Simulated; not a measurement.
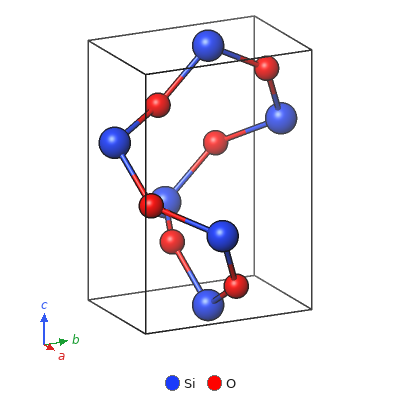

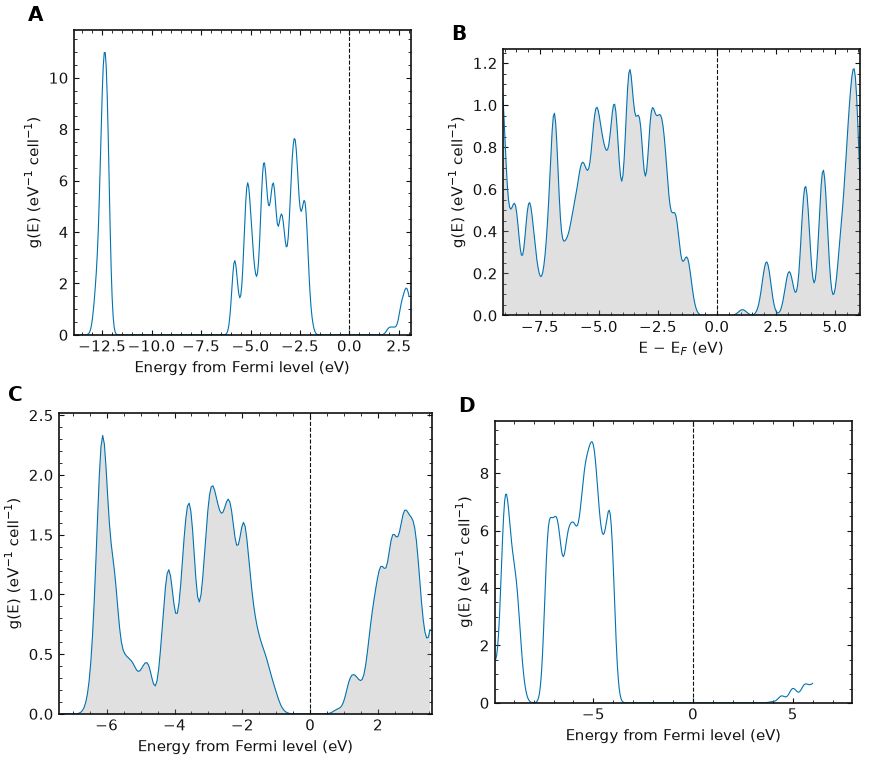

The first picture shows a structure, the second four computed total densities of states of different materials (energies from the Fermi level, put mid-gap where there is a gap; curves built from the levels of the k mesh are broadened by Gaussians of 0.3 to 0.4 eV). The structure was calculated with DFT, HSE06, plane waves, PAW, no spin polarisation.

> Which plot belongs to the structure shown?

D. The structure is SiO2, space group P3_221 (No. 154), 9 atoms in the cell, epitaxial (xy) strain −2.0%, and the calculation gives a gap of 7.9 eV. The others: A is BaZrO3, space group Pm-3m, 5 atoms in the cell, cubic perovskite type, hydrostatic strain −2.0% (r2SCAN, gap 3.9 eV); B is SiC, space group F-43m, 2 atoms in the cell, zincblende type, hydrostatic strain −3.0% (HSE06, gap 2.2 eV); C is AlAs, space group R3m (No. 160), 2 atoms in the cell, zincblende type, epitaxial (111) strain +2.0% (r2SCAN+SOC, gap 1.6 eV).

Time and hardware: 4 timed runs behind this (inputs of 2 to 9 atoms) needed 2.7 to 57 s of wall time each, on 2 threads of AMD EPYC 7R13 (Zen 3), plus one NVIDIA H100 GPU for 3 of the runs. The hosts were shared, and the program was a development build.
